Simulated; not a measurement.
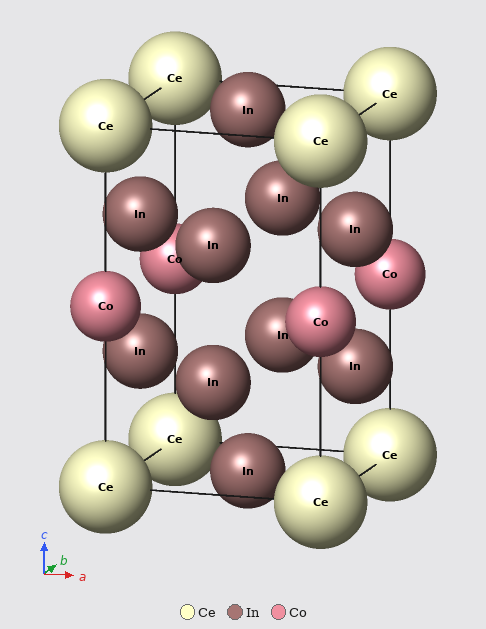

View slightly off an axis, drawn as a spheres-only model. The outline marks the conventional unit cell.

> Formula?

CeIn₅Co. The cell holds 1 Ce, 5 In, 1 Co, counting shared atoms by their share.

> Identify the Bravais lattice.

Primitive tetragonal.

> What space-group symmetry does the structure have?

P4/mmm (No. 123), with Ce on 1a, In on 4i, Co on 1b and In on 1c.

The model is a structure as deposited in the Crystallography Open Database, scaled to 103.1 % of the listed volume; its atoms and cell weren't optimised. A calculation with the program used it as input.

Time and hardware: the run behind this (7 atoms in its input) took 19 min of wall time on one thread (processor not recorded). The program was a development build.
